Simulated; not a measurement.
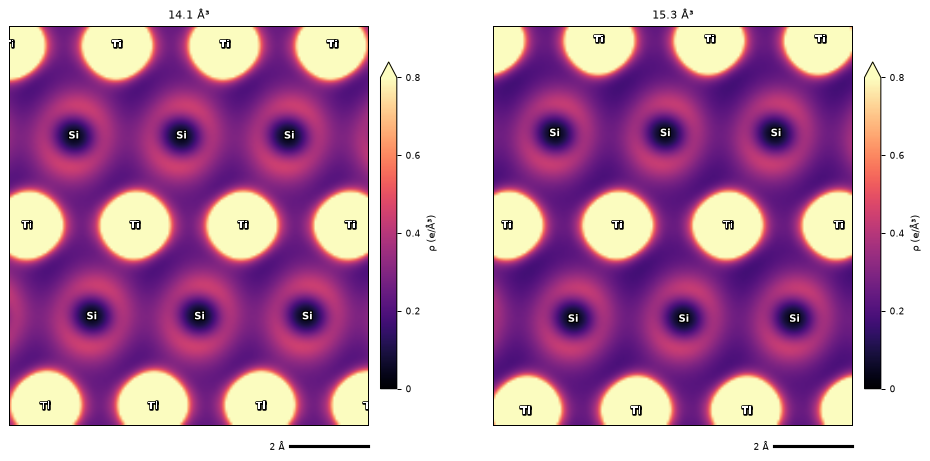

TiSi. The valence charge density (pseudo) of cells scaled evenly to different volumes (given per atom above each panel), on the (110) plane of each (indices in the axes of the cell below), at one length scale and on one colour scale.

A structure from a database of computed crystals, not necessarily the ambient phase.

Method: Kohn-Sham DFT of a periodic cell, PBE0, built-in PAW.

Core electrons are frozen (PAW), and the valence fields are smoothed inside the atomic spheres.

The largest cell:

```cif
data_structure
_symmetry_space_group_name_H-M 'P 1'
_symmetry_Int_Tables_number 1
_cell_length_a 3.8489
_cell_length_b 2.8371
_cell_length_c 2.8371
_cell_angle_alpha 80.359
_cell_angle_beta 90.000
_cell_angle_gamma 90.000
_cell_volume 30.54
loop_
_atom_site_label
_atom_site_type_symbol
_atom_site_fract_x
_atom_site_fract_y
_atom_site_fract_z
_atom_site_occupancy
Ti1 Ti 0.00000 0.04484 0.04484 1
Si1 Si 0.50000 0.55666 0.55666 1
```

| volume (Å³/atom) | Ti–Si contact in the plane (Å) | ρ at its midpoint (e/Å³) | pressure (GPa) | 
| --- | --- | --- | --- |
| 14.10 | 2.587 | 0.311 | 3.2 | 
| 14.68 | 2.622 | ? | ? | 
| 15.27 | 2.656 | 0.283 | −7.8 | 

**Estimate the missing row, and compare with the calculation.**

Over the known rows ln ρ falls by 1.37 per Å of Ti–Si distance (the line through the two), which gives 0.296 e/Å³ at 2.622 Å; the calculation gives 0.299 e/Å³. For the pressure, a straight line in volume between the neighbouring rows gives −2.3 GPa; the calculation gives −2.5.

Time and hardware: 3 timed runs behind this (PBE0 single point; inputs of 2 atoms) needed 32 to 71 s of wall time each, on 2 threads of AMD EPYC 7R13 (Zen 3) or Intel Xeon at 2.5 GHz (Skylake/Cascade Lake), plus one NVIDIA H100 GPU for one of the runs. Launch command of the longest: `dft run input.yaml --threads 2 --pin off --max-ram 5632MiB --backend cpu --events-out ev --progress --plain --runs-dir out`. The hosts were shared with other jobs. The program was a development build.
